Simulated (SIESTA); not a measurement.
**A series of single points on KMgF₃**

System: KMgF₃ (Pm-3m, 5 atoms in the cell).
Method: Kohn-Sham DFT of a periodic cell, PBEsol, PseudoDojo 0.4 standard, converted to PSML, no spin polarisation (SIESTA 5.4.2).

The 7 runs differ only in the geometry, by an even scaling of the cell at fixed fractional positions. The structure derives from an entry of the Crystallography Open Database.

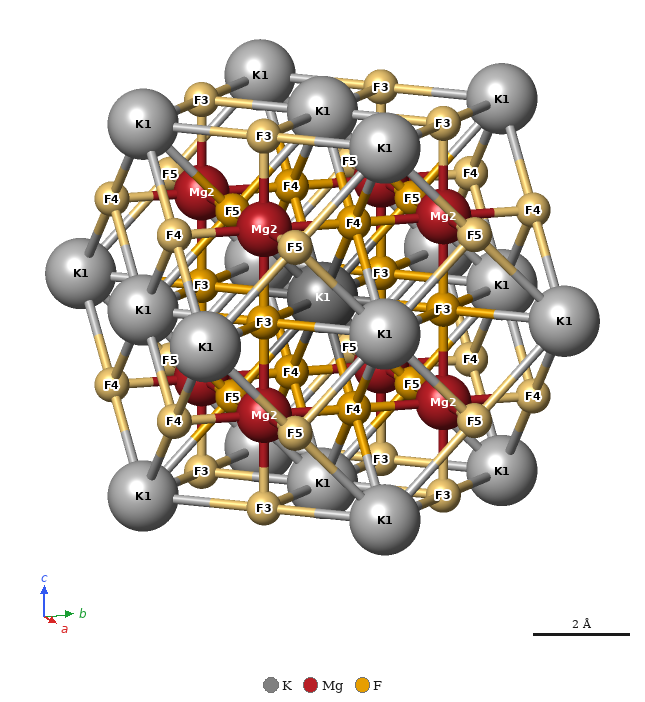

Figure 1. The structure of run 4 (ball-and-stick view of the cell of the calculation, seen slightly off an axis; neighbours outside the cell are drawn fainter; atoms are numbered from 1 in the order of the input). An atom can appear more than once, as a periodic image.

**Input of run 4**
```
SystemName                      KMgF3
SystemLabel                     KMgF3
NumberOfSpecies                 3
NumberOfAtoms                   5
%block ChemicalSpeciesLabel
  1  19 K
  2  12 Mg
  3   9 F
%endblock ChemicalSpeciesLabel

LatticeConstant                 1.0 Ang
%block LatticeVectors
     3.9859000000     0.0000000000     0.0000000000
     0.0000000000     3.9859000000     0.0000000000
     0.0000000000     0.0000000000     3.9859000000
%endblock LatticeVectors
AtomicCoordinatesFormat         Fractional
%block AtomicCoordinatesAndAtomicSpecies
     0.5000000000     0.5000000000     0.5000000000  1  K
     0.0000000000     0.0000000000     0.0000000000  2  Mg
     0.0000000000     0.0000000000     0.5000000000  3  F
     0.0000000000     0.5000000000     0.0000000000  3  F
     0.5000000000     0.0000000000     0.0000000000  3  F
%endblock AtomicCoordinatesAndAtomicSpecies

%block kgrid.MonkhorstPack
    5   0   0  0.0
    0   5   0  0.0
    0   0   5  0.0
%endblock kgrid.MonkhorstPack
XC.Functional                   GGA
XC.Authors                      PBEsol
PAO.BasisSize                   DZP
PAO.EnergyShift                 0.003 Ry
Mesh.Cutoff                     800 Ry
OccupationFunction              FD
ElectronicTemperature           0.05 eV
MaxSCFIterations                120
SCF.MustConverge                false
SCF.Mixer.Method                Pulay
SCF.Mixer.Weight                0.25
SCF.Mixer.History               8
SCF.DM.Tolerance                5.0e-05
SCF.H.Tolerance                 1.0e-03 eV
WriteForces                     true
Charge.Mulliken                 end
%block PAO.Basis
  K 5
  n=3 0 2
    3.889 0.000
  n=4 0 2
    9.500 0.000
  n=3 1 2
    4.612 0.000
  n=4 1 1
    9.500
  n=3 2 1
    7.000
  Mg 4
  n=2 0 2
    2.604 0.000
  n=3 0 2
    8.229 0.000
  n=2 1 2
    2.943 0.000
  n=3 1 1
    8.229
%endblock PAO.Basis
```

Command:
```bash
siesta KMgF3.fdf > KMgF3.out 2>&1
```

Lattice vectors (Å) and fractional positions of run 4:
```
   3.985900    0.000000    0.000000
   0.000000    3.985900    0.000000
   0.000000    0.000000    3.985900
K   0.500000  0.500000  0.500000
Mg  0.000000  0.000000  0.000000
F   0.000000  0.000000  0.500000
F   0.000000  0.500000  0.000000
F   0.500000  0.000000  0.000000
```

Run 5 differs from it as follows:
```diff
-     3.9859000000     0.0000000000     0.0000000000
-     0.0000000000     3.9859000000     0.0000000000
-     0.0000000000     0.0000000000     3.9859000000
+     4.0122974580     0.0000000000     0.0000000000
+     0.0000000000     4.0122974580     0.0000000000
+     0.0000000000     0.0000000000     4.0122974580
```

**Results, with one run withheld**

| run | volume per atom (Å³) | free energy per atom, from the lowest run given (meV) | pressure (GPa) | gap on the mesh (eV) |
| --- | --- | --- | --- | --- |
| 1 | 11.905 | 17.05 | 6.70 | 7.61 |
| 2 | 12.159 | 8.24 | 4.51 | 7.44 |
| 3 | 12.412 | 2.68 | 2.57 | 7.28 |
| 4 | 12.665 | 0.00 | 0.90 | 7.12 |
| 5 | 12.918 | ? | ? | ? |
| 6 | 13.172 | 1.90 | −2.06 | 6.83 |
| 7 | 13.425 | 6.14 | −3.24 | 6.70 |

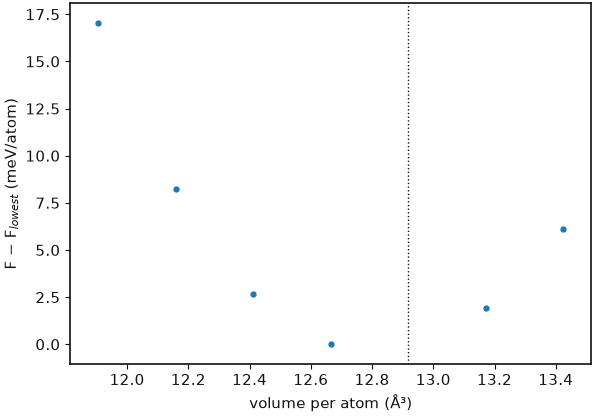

Figure 2. Free energy per atom of the runs given; the dotted line marks run 5.

What should run 5 give?

A cubic polynomial in V^(−2/3) (the Birch–Murnaghan form), fitted to the 6 runs given, misses them by at most 0.04 meV per atom. With x = V^(−2/3) − 0.18464 Å⁻², it reads F = 0.3763 + 819.21 x + 2.0895e+05 x² + 2.4432e+05 x³ (meV per atom). At run 5 it gives −0.21 meV per atom, and the run itself gives −0.23. The slope of the fit gives a pressure −dF/dV of −0.64 GPa there, and the run prints −0.61 GPa. The fit has its minimum at 12.808 Å³ per atom, where V d²F/dV² gives 77 GPa: the bulk modulus at this level, since symmetry fixes the shape and the positions. The gap on the mesh goes, without turning, from 7.61 eV in run 1 to 6.70 eV in run 7; run 5 has 6.97 eV. These are gaps of this functional on this mesh, which can miss the band edges; they aren't the measured gap.

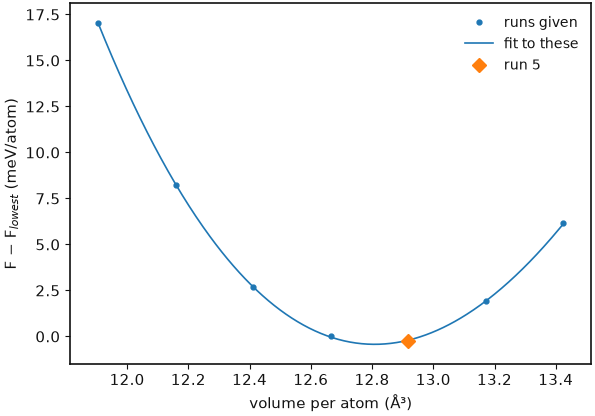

Figure 3. The fit and the withheld run.

**Some lines of the output (run 5)**
```
[...]
outcell: Cell volume (Ang**3)        :     64.5921
stepf: Fermi-Dirac step function
siesta: Etot    =     -4441.421896
siesta: FreeEng =     -4441.421896
        iscf     Eharris(eV)        E_KS(eV)     FreeEng(eV)     dDmax    Ef(eV) dHmax(eV)
siesta: E_KS(eV) =            -4443.3166
siesta: E_KS - E_eggbox =     -4443.3166
siesta: Etot    =     -4443.316636
siesta: FreeEng =     -4443.316636
siesta:         Fermi =      -6.471100
siesta: Cell volume =         64.592095 Ang**3
    Orbital volume contribution        =           3.736584 eV
```

Notes: Points of doubt noted for this run: mulliken charges of long orbitals. With a small basis of atomic orbitals these values can differ much from converged plane-wave results.

Run times: 7 timed runs behind this (PBEsol single point; inputs of 5 atoms) took 59 to 71 s of wall time each (median 64 s), on one thread of Arm Neoverse V2. The hosts were shared with other jobs, which can slow a run.
